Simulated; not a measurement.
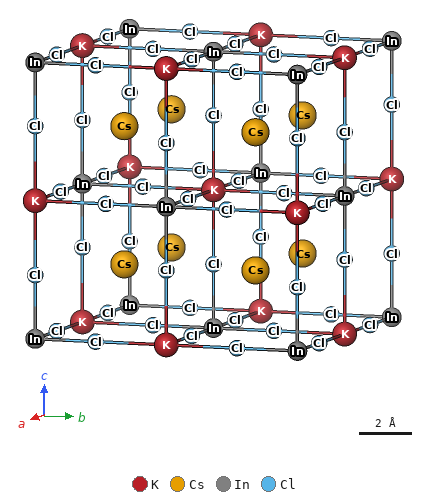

Normal modes of crystalline Cs$_{2}$KInCl$_{6}$, space group Fm-3m (No. 225), at the zone centre. The picture is a ball-and-stick view of the conventional cell (4 times the calculation's cell), seen slightly off an axis. Lengths and directions refer to the drawn axes. Only the shorter bonds are drawn.

Method: DFT PBEsol, scalar-relativistic, plane waves, PAW. (plane-wave cutoff 420 eV; k-point mesh 4 × 4 × 4; occupations gaussian; smearing width 0.05 eV; no spin polarisation)

Frequencies are those without the non-analytic (LO–TO) term.

Q: List the optical modes.

A: The calculation's cell holds 10 atoms, so there are 27 optical modes, in 10 levels. The optical modes span T₁g + 2T₂g + 4T₁u + T₂u + E_g + A₁g. One level is unstable (imaginary frequency).

```csv
level,symmetry,frequency (cm⁻¹),activity
1,T₁g,38i,silent
2,T₂g,28,Raman-active
3,T₁u,29,infrared-active
4,T₂u,69,silent
5,T₁u,101,infrared-active
6,T₂g,117,Raman-active
7,T₁u,161,infrared-active
8,E_g,209,Raman-active
9,T₁u,268,infrared-active
10,A₁g,288,Raman-active
```

The modes drawn as arrows (one member of each degenerate set), 6 of the levels:

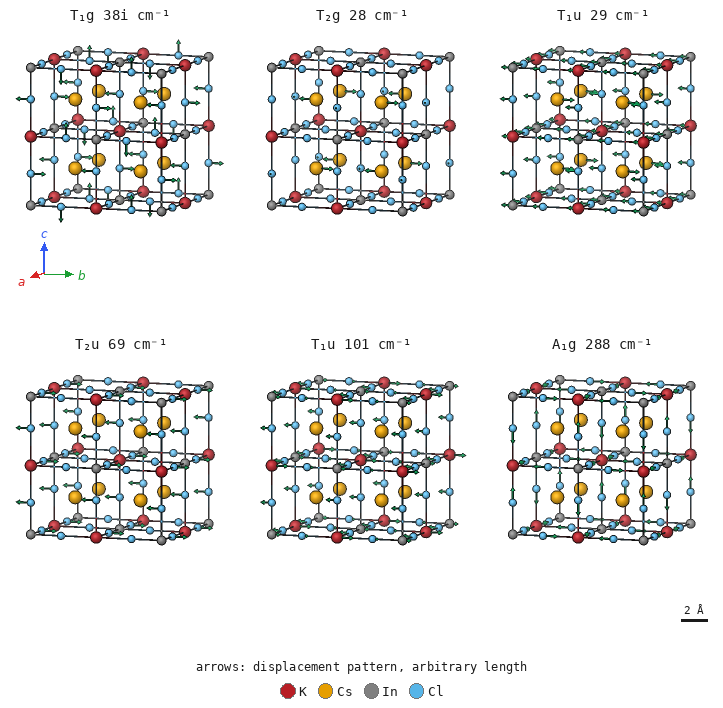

The PBEsol phonon run behind this took 69 s on 2 threads of Arm Neoverse V1, with a peak memory of 0.77 GiB. Launch command: `dft run input.yaml --threads 2 --pin off --max-ram 5120MiB --backend cpu --events-out ev --progress --plain --runs-dir out`. The host was shared, so the time is rough. The program was a development build.
